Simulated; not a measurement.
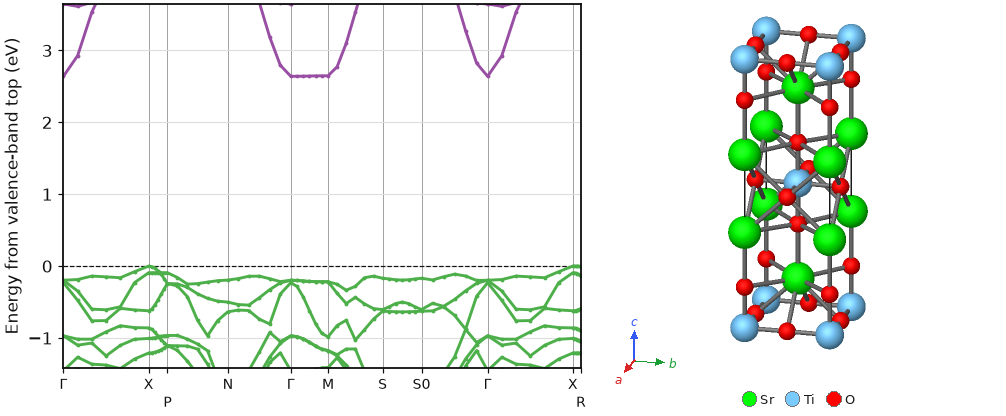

Band structure, beside the structure. Energies are counted from the top of the valence band. The path runs straight from each named point to the next. The path has few k points, so lines between them are rough.

Structure: Sr₂TiO₄, space group I4/mmm (No. 139), 7 atoms in the cell; a = 6.86 Å, b = 6.86 Å, c = 6.86 Å, α = 147.17°, β = 147.17°, γ = 47.11°.

Method: DFT with r2SCAN, PAW plane waves, spin-polarised, 7×7×7 k mesh, Fermi-Dirac smearing of 0.1 eV.

**Metal, semiconductor or insulator, and what is the gap?**

A semiconductor. The gap along this path is 2.64 eV and indirect, from the valence-band top at X to the conduction-band bottom at Γ; the smallest direct gap is 2.84 eV, at Γ.

**How many bands meet at the valence-band top?**

The top valence level at X is a single band, not degenerate (spin aside). The next level lies only 0.09 eV lower.

The atoms aren't at rest in this cell (largest force 1.6 eV/Å), so the relaxed material can differ. The run started without moments.

Timing: the run behind this (7 atoms in its input) took 2.9 min of wall time on one thread (processor not recorded). The program was a development build.
